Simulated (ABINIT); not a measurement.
Geometry relaxation of W$_{2}$B (part 1 of 4)

System: W$_{2}$B (I4/mcm, 6 atoms in the cell).
Method: Kohn-Sham DFT of a periodic cell, LDA, JTH PAW LDA v2.0, no spin polarisation (ABINIT 10.8.3).

The structure derives from an entry of the Crystallography Open Database.

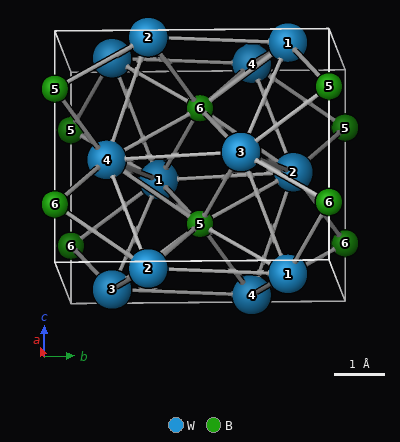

Fig. 1: The input geometry (ball-and-stick view of the cell 2 times as large as that of the calculation, set on its symmetry axes, seen at an oblique angle; atoms are numbered from 1 in the order of the input). An atom can appear more than once, as a periodic image.

Summary

- outcome: converged
- space group (tolerance 0.01 Å): I4/mcm (140)
- electrons treated: 62
- free energy: −7705.4144 eV
- Fermi energy: 10.442 eV
- gap on the k-point mesh: none (metallic)
- pressure: 0.02 GPa
- final volume: 71.62 Å³
- largest force (length of the vector) at the end: 0.001 eV/Å
- final cell: a = 4.554 Å, b = 4.554 Å, c = 4.554 Å, α = 105.62°, β = 105.62°, γ = 117.49°
- hardware: 4 threads of Arm Neoverse V2, 24 GiB of memory available, shared host
- wall time: 3.3 min (CPU time 13 min)
- peak memory: 0.48 GiB

Notes

Spin–orbit coupling is left out, which matters for W.

The input
```
pp_dirpath "./"
pseudos "W.LDA_PW-JTH.xml, B.LDA_PW-JTH.xml"

acell 3*1.0
rprim
    -5.2609975310     5.2609975310     4.4824303676
     5.2609975310    -5.2609975310     4.4824303676
     5.2609975310     5.2609975310    -4.4824303676
ntypat 2
znucl 74 5
natom 6
typat 1 1 1 1 2 2
xred
     0.8308000000     0.6692000000     0.5000000000
     0.3308000000     0.8308000000     0.1616000000
     0.1692000000     0.3308000000     0.5000000000
     0.6692000000     0.1692000000     0.8384000000
     0.7500000000     0.7500000000     0.0000000000
     0.2500000000     0.2500000000     0.0000000000
chkprim 0
chksymtnons 0
tolsym 1.0e-6

ecut 16.0
pawecutdg 32.0
pawovlp -1

kptopt 1
ngkpt 7 7 7
nshiftk 1
shiftk 0.0 0.0 0.0

ixc 7

nband 38
occopt 3
tsmear 0.00183747

nstep 100
tolvrs 1.0e-9

iomode 3
prtwf 0
prtden 0
prteig 0
prtebands 0
enunit 1

ionmov 2
ntime 60
tolmxf 0.0001
optcell 2
dilatmx 1.08
ecutsm 0.5
```

Command:
```bash
mpirun --bind-to none -np 4 abinit run.abi > log 2>&1
```

Output
```
.Version 10.8.3 of ABINIT
 Symmetries : space group I4/m c m (#140); Bravais tI (body-center tetrag.)
================================================================================
 Values of the parameters that define the memory need of the present run
     intxc =       0    ionmov =       2      iscf =      17    lmnmax =      18
     lnmax =       6     mgfft =      36  mpssoang =       3    mqgrid =    3001
     natom =       6  nloc_mem =       2    nspden =       1   nspinor =       1
    nsppol =       1      nsym =      16    n1xccc =       1    ntypat =       2
    occopt =       3   xclevel =       1
       mpw =        1945          nfft =       46656          nkpt =          40
Pmy_natom=         2
 PAW method is used; the additional fine FFT grid is defined by:
   mgfftf=        48    nfftf =    110592
================================================================================
================================================================================

--------------------------------------------------------------------------------
------------- Echo of variables that govern the present computation ------------
--------------------------------------------------------------------------------
 -outvars: echo values of preprocessed input variables --------
            acell      1.0000000000E+00  1.0000000000E+00  1.0000000000E+00 Bohr
              amu      1.83850000E+02  1.08110000E+01
          chkprim           0
      chksymtnons           0
          dilatmx      1.08000000E+00
             ecut      1.60000000E+01 Hartree
           ecutsm      5.00000000E-01 Hartree
           enunit           1
           ionmov           2
              ixc           7
         kptrlatt        7    0    0      0    7    0      0    0    7
          kptrlen      6.08027156E+01
            natom           6
            nband          38
            ngfft          36      36      36
          ngfftdg          48      48      48
             nkpt          40
            nstep         100
             nsym          16
            ntime          60
           ntypat           2
           occopt           3
          optcell           2
        pawecutdg      3.20000000E+01 Hartree
          pawovlp     -1.0000000000E+00
           prtden           0
        prtebands           0
           prteig           0
            prtwf           0
            rprim     -5.2609975310E+00  5.2609975310E+00  4.4824303676E+00
                       5.2609975310E+00 -5.2609975310E+00  4.4824303676E+00
                       5.2609975310E+00  5.2609975310E+00 -4.4824303676E+00
          spgroup         140
           tolmxf      1.00000000E-04
           tolsym      1.00000000E-06
           tolvrs      1.00000000E-09
           tsmear      1.83747000E-03 Hartree
            typat      1  1  1  1  2  2
           useylm           1
           xangst      9.4210559937E-01  1.8418943988E+00  2.3719999984E+00
                       1.8418943988E+00 -9.4210559937E-01  2.3719999984E+00
                       1.8418943988E+00  9.4210559937E-01  0.0000000000E+00
                       9.4210559937E-01  3.7261055975E+00  4.2429437838E-17
                      -5.8457282813E-17  1.7654460649E-16  3.5579999976E+00
                      -2.0548201576E-17  5.9910642801E-17  1.1859999992E+00
            xcart      1.7803215645E+00  3.4806759665E+00  4.4824303676E+00
                       3.4806759665E+00 -1.7803215645E+00  4.4824303676E+00
                       3.4806759665E+00  1.7803215645E+00  0.0000000000E+00
                       1.7803215645E+00  7.0413190955E+00  8.0180017189E-17
                      -1.1046825458E-16  3.3362095527E-16  6.7236455514E+00
                      -3.8830473359E-17  1.1321470692E-16  2.2412151838E+00
             xred      8.3080000000E-01  6.6920000000E-01  5.0000000000E-01
                       3.3080000000E-01  8.3080000000E-01  1.6160000000E-01
                       1.6920000000E-01  3.3080000000E-01  5.0000000000E-01
                       6.6920000000E-01  1.6920000000E-01  8.3840000000E-01
                       7.5000000000E-01  7.5000000000E-01  2.1208211881E-17
                       2.5000000000E-01  2.5000000000E-01  7.0694039603E-18
            znucl       74.00000    5.00000

================================================================================

 chkinp: Checking input parameters for consistency.

================================================================================
== DATASET  1 ==================================================================

--- !DatasetInfo
iteration_state: {dtset: 1, }
dimensions: {natom: 6, nkpt: 40, mband: 38, nsppol: 1, nspinor: 1, nspden: 1, mpw: 1945, }
cutoff_energies: {ecut:  16.0, pawecutdg:  32.0, }
electrons: {nelect:   6.20000000E+01, charge:   0.00000000E+00, occopt:   3.00000000E+00, tsmear:   1.83747000E-03, }
meta: {optdriver: 0, ionmov: 2, optcell: 2, iscf: 17, paral_kgb: 0, }
...

 Exchange-correlation functional for the present dataset will be:
  LDA: Perdew-Wang 92 LSD fit to Ceperley-Alder data - ixc=7
  J.P.Perdew and Y.Wang, PRB 45, 13244 (1992)

 Real(R)+Recip(G) space primitive vectors, cartesian coordinates (Bohr,Bohr^-1):
 R(1)= -5.2609975  5.2609975  4.4824304  G(1)=  0.0000000  0.0950390  0.1115466
 R(2)=  5.2609975 -5.2609975  4.4824304  G(2)=  0.0950390  0.0000000  0.1115466
 R(3)=  5.2609975  5.2609975 -4.4824304  G(3)=  0.0950390  0.0950390  0.0000000
 Unit cell volume ucvol=  4.9626053E+02 bohr^3
 Angles (23,13,12)=  1.05444434E+02  1.05444434E+02  1.17865175E+02 degrees

 Coarse grid specifications (used for wave-functions):

 getcut: wavevector=  0.0000  0.0000  0.0000  ngfft=  36  36  36
         ecut(hartree)=     18.662   => boxcut(ratio)=   2.13194

 Fine grid specifications (used for densities):

 getcut: wavevector=  0.0000  0.0000  0.0000  ngfft=  48  48  48
         ecut(hartree)=     37.325   => boxcut(ratio)=   2.01004

--- Pseudopotential description ------------------------------------------------
- pspini: atom type   1  psp file is ./W.LDA_PW-JTH.xml
 Pseudopotential format is: paw10
 basis_size (lnmax)=  6 (lmn_size= 18), orbitals=   0   0   1   1   2   2
 Spheres core radius: rc_sph= 2.41188978
 Shapefunction is BESSEL type: shapef(r,l)=aa(1,l)*jl(q(1,l)*r)+aa(2,l)*jl(q(2,l)*r)
 Radius for shape functions =  2.10354610
 Compensation charge density is not taken into account in XC energy/potential

- pspini: atom type   2  psp file is ./B.LDA_PW-JTH.xml
 Pseudopotential format is: paw10
 basis_size (lnmax)=  4 (lmn_size=  8), orbitals=   0   0   1   1
 Spheres core radius: rc_sph= 1.70616958
 Shapefunction is SIN type: shapef(r)=[sin(pi*r/rshp)/(pi*r/rshp)]**2
 Radius for shape functions =  1.40269776
 Compensation charge density is not taken into account in XC energy/potential

   1.19788665E+04                                ecore*ucvol(ha*bohr**3)
--------------------------------------------------------------------------------

================================================================================

=== [ionmov= 2] Broyden-Fletcher-Goldfarb-Shanno method (forces)
================================================================================

--- Iteration: ( 1/60) Internal Cycle: (1/1)
--------------------------------------------------------------------------------

---SELF-CONSISTENT-FIELD CONVERGENCE--------------------------------------------

--- !BeginCycle
iteration_state: {dtset: 1, itime: 1, icycle: 1, }
solver: {iscf: 17, nstep: 100, nline: 4, wfoptalg: 10, }
tolerances: {tolvrs: 1.00E-09, }
...

     iter   Etot(hartree)      deltaE(h)  residm     nres2
 ETOT  1  -274.56927975644    -2.746E+02 9.210E+00 1.229E+01
 ETOT  2  -283.24147779704    -8.672E+00 4.853E-02 1.639E+01
 ETOT  3  -283.18467886191     5.680E-02 3.061E-02 4.216E+00
 ETOT  4  -283.16607155895     1.861E-02 7.013E-03 2.298E-01
 ETOT  5  -283.16637400112    -3.024E-04 3.930E-03 3.977E-03
 ETOT  6  -283.16660690930    -2.329E-04 3.330E-03 3.589E-03
 ETOT  7  -283.16659259563     1.431E-05 3.249E-03 1.554E-03
 ETOT  8  -283.16658876178     3.834E-06 1.835E-03 7.956E-05
 ETOT  9  -283.16658926000    -4.982E-07 2.822E-03 1.391E-05
 ETOT 10  -283.16658929674    -3.674E-08 1.262E-03 1.584E-06
 ETOT 11  -283.16658929887    -2.133E-09 1.127E-03 1.108E-07
 ETOT 12  -283.16658929894    -7.384E-11 3.948E-04 3.789E-08
 ETOT 13  -283.16658929872     2.246E-10 2.967E-04 5.656E-10

 At SCF step   13       nres2   =  5.66E-10 < tolvrs=  1.00E-09 =>converged.

 Cartesian components of stress tensor (hartree/bohr^3)
  sigma(1 1)=  3.30176857E-04  sigma(3 2)=  0.00000000E+00
  sigma(2 2)=  3.30176857E-04  sigma(3 1)=  0.00000000E+00
  sigma(3 3)=  2.61420093E-04  sigma(2 1)=  0.00000000E+00

--- !ResultsGS
iteration_state: {dtset: 1, itime: 1, icycle: 1, }
comment   : Summary of ground state results
lattice_vectors:
- [ -5.2609975,   5.2609975,   4.4824304, ]
- [  5.2609975,  -5.2609975,   4.4824304, ]
- [  5.2609975,   5.2609975,  -4.4824304, ]
lattice_lengths: [   8.68610,    8.68610,    8.68610, ]
lattice_angles: [105.444, 105.444, 117.865, ] # degrees, (23, 13, 12)
lattice_volume:   4.9626053E+02
convergence: {deltae:  2.246E-10, res2:  5.656E-10, residm:  2.967E-04, diffor: null, }
etotal    :  -2.83166589E+02
entropy   :   0.00000000E+00
fermie    :   3.70739857E-01
cartesian_stress_tensor: # hartree/bohr^3
- [  3.30176857E-04,   0.00000000E+00,   0.00000000E+00, ]
- [  0.00000000E+00,   3.30176857E-04,   0.00000000E+00, ]
- [  0.00000000E+00,   0.00000000E+00,   2.61420093E-04, ]
pressure_GPa:  -9.0398E+00
xred      :
- [  8.3080E-01,   6.6920E-01,   5.0000E-01,  W]
- [  3.3080E-01,   8.3080E-01,   1.6160E-01,  W]
- [  1.6920E-01,   3.3080E-01,   5.0000E-01,  W]
- [  6.6920E-01,   1.6920E-01,   8.3840E-01,  W]
- [  7.5000E-01,   7.5000E-01,   2.1208E-17,  B]
- [  2.5000E-01,   2.5000E-01,   7.0694E-18,  B]
cartesian_forces: # hartree/bohr
- [  2.03750672E-03,  -2.03750672E-03,  -7.35494263E-19, ]
- [ -2.03750672E-03,  -2.03750672E-03,  -1.45241738E-19, ]
- [ -2.03750672E-03,   2.03750672E-03,   9.99876484E-19, ]
- [  2.03750672E-03,   2.03750672E-03,   3.48240888E-21, ]
- [  2.24917680E-31,  -1.44560290E-19,  -6.13114462E-20, ]
- [ -2.24917680E-31,  -1.44560290E-19,  -6.13114462E-20, ]
force_length_stats: {min:   1.57024746E-19, max:   2.88146964E-03, mean:   1.92097976E-03, }
...

 Integrated electronic density in atomic spheres:
 ------------------------------------------------
 Atom  Sphere_radius  Integrated_density
    1        2.41189         11.83289549
    2        2.41189         11.83289549
    3        2.41189         11.83289549
    4        2.41189         11.83289549
    5        1.70617          1.74221413
    6        1.70617          1.74221413

---OUTPUT-----------------------------------------------------------------------

 Cartesian coordinates (xcart) [bohr]
  1.78032156449040E+00  3.48067596650960E+00  4.48243036760000E+00
  3.48067596650960E+00 -1.78032156449040E+00  4.48243036760000E+00
  3.48067596650960E+00  1.78032156449040E+00  0.00000000000000E+00
  1.78032156449040E+00  7.04131909549040E+00  8.01800171893774E-17
 -1.10468254582052E-16  3.33620955268010E-16  6.72364555140000E+00
 -3.88304733587308E-17  1.13214706920717E-16  2.24121518380000E+00
 Reduced coordinates (xred)
  8.30800000000000E-01  6.69200000000000E-01  5.00000000000000E-01
  3.30800000000000E-01  8.30800000000000E-01  1.61600000000000E-01
  1.69200000000000E-01  3.30800000000000E-01  5.00000000000000E-01
  6.69200000000000E-01  1.69200000000000E-01  8.38400000000000E-01
  7.50000000000000E-01  7.50000000000000E-01  2.12082118810215E-17
  2.50000000000000E-01  2.50000000000000E-01  7.06940396034051E-18
 Cartesian forces (fcart) [Ha/bohr]; max,rms= 2.03751E-03 1.35834E-03 (free atoms)
  2.03750672021485E-03 -2.03750672021485E-03 -7.35494262744204E-19
 -2.03750672021485E-03 -2.03750672021485E-03 -1.45241738215193E-19
 -2.03750672021485E-03  2.03750672021485E-03  9.99876484474880E-19
  2.03750672021485E-03  2.03750672021485E-03  3.48240888097360E-21
  2.24917679747818E-31 -1.44560289665009E-19 -6.13114461985804E-20
 -2.24917679747818E-31 -1.44560289664859E-19 -6.13114461978764E-20
 Gradient of E wrt nuclear positions in reduced coordinates (gred)
  2.14386356488925E-02 -2.14386356488925E-02  1.20611328087187E-18
  4.38926103263698E-20  1.25817934571121E-18  2.14386356488925E-02
 -2.14386356488925E-02  2.14386356488925E-02 -1.75576185750954E-18
  5.91533712371944E-19 -6.22753023012896E-19 -2.14386356488925E-02
  1.03535561533143E-18 -4.85707038687449E-19  4.85707038685083E-19
  1.03535561532512E-18 -4.85707038687449E-19  4.85707038689816E-19
 Scale of Primitive Cell (acell) [bohr]
  1.00000000000000E+00  1.00000000000000E+00  1.00000000000000E+00
 Real space primitive translations (rprimd) [bohr]
 -5.26099753100000E+00  5.26099753100000E+00  4.48243036760000E+00
  5.26099753100000E+00 -5.26099753100000E+00  4.48243036760000E+00
  5.26099753100000E+00  5.26099753100000E+00 -4.48243036760000E+00
 Unitary Cell Volume (ucvol) [Bohr^3]=  4.96260534561168E+02
 Angles (23,13,12)= [degrees]
  1.05444434337245E+02  1.05444434337245E+02  1.17865174890683E+02
 Lengths [Bohr]
  8.68610223533887E+00  8.68610223533887E+00  8.68610223533887E+00
 Stress tensor in cartesian coordinates (strten) [Ha/bohr^3]
  3.30176856666788E-04  0.00000000000000E+00  0.00000000000000E+00
  0.00000000000000E+00  3.30176856666788E-04  0.00000000000000E+00
  0.00000000000000E+00  0.00000000000000E+00  2.61420093192015E-04
 Total energy (etotal) [Ha]= -2.83166589298720E+02

--- Iteration: ( 2/60) Internal Cycle: (1/1)
--------------------------------------------------------------------------------

---SELF-CONSISTENT-FIELD CONVERGENCE--------------------------------------------

--- !BeginCycle
iteration_state: {dtset: 1, itime: 2, icycle: 1, }
solver: {iscf: 17, nstep: 100, nline: 4, wfoptalg: 10, }
tolerances: {tolvrs: 1.00E-09, }
...
```
